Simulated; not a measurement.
## Electronic structure of CaIn₂P₂ in real space

```
Ca In P
1.0
     3.98187    0.00000    0.00000
    -1.99094    3.44840    0.00000
     0.00000    0.00000   17.23434
Ca In P
2 4 4
Direct
  0.00000 0.00000 0.00000
  0.00000 0.00000 0.50000
  0.66667 0.33333 0.82934
  0.33333 0.66667 0.32934
  0.66667 0.33333 0.67066
  0.33333 0.66667 0.17066
  0.33333 0.66667 0.89679
  0.66667 0.33333 0.39679
  0.33333 0.66667 0.60321
  0.66667 0.33333 0.10321
```

Space group P6₃/mmc; computed pressure about 4 GPa in this cell.

These are results of an electronic-structure code, DFT, PAW plane waves, PBE, not measurements.

Core electrons are frozen (PAW), and the valence fields are smoothed inside the atomic spheres.

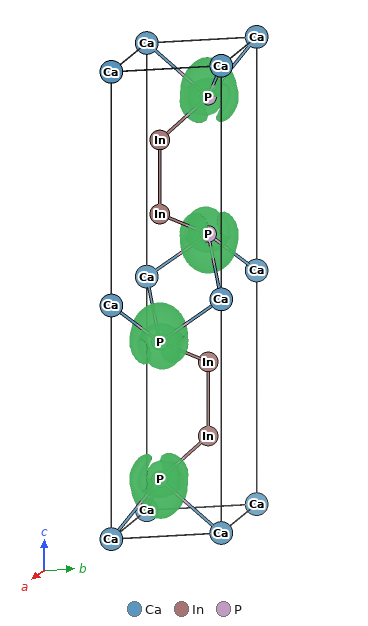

Figure 1. Isosurface of the electron localisation function at 0.8 (green), seen slightly off an axis. Core shells are left out. Sticks mark near contacts.

Question: Where are the electrons localised?

Answer: The ELF exceeds this value in four regions wrapped around P (the valence shell of each), counted in one cell of 10 atoms. Any copies at cell faces, edges or corners count once. Profiles from the grid: In–P (2.58 Å): the ELF peaks at about 0.85 in the valence shell of P, 0.9 Å from its nucleus, and is about 0.50 at the midpoint. In–In (2.73 Å): the ELF reaches about 0.50 near the midpoint.

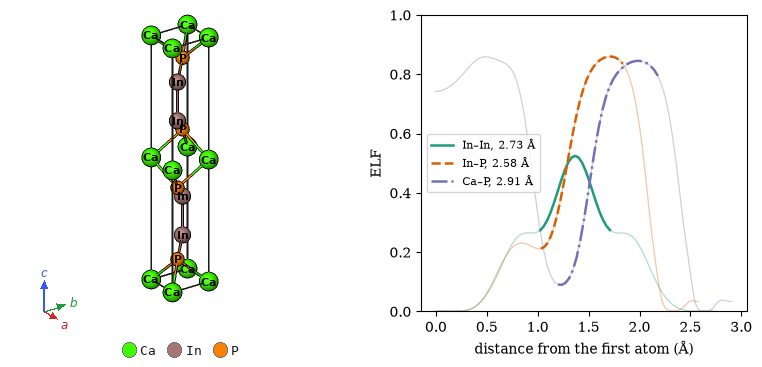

Figure 2. ELF along straight lines between neighbouring atoms. Thin, pale parts lie inside the atomic spheres. The structure is drawn too.

Question: What can be read from the curves?

Answer: 

Ca–P (2.91 Å): the ELF peaks at about 0.85 in the valence shell of P, 0.9 Å from its nucleus, and is about 0.30 at the midpoint.

Question: How much charge does the calculation move between the atoms?

Answer: Electrons move from Ca and In towards P. Bader charges: Ca +1.39, In +0.61 and P −1.30 e.

Run time: the run behind this (10 atoms in its input) took 4.8 min of wall time on one thread (processor not recorded). The program was a development build.
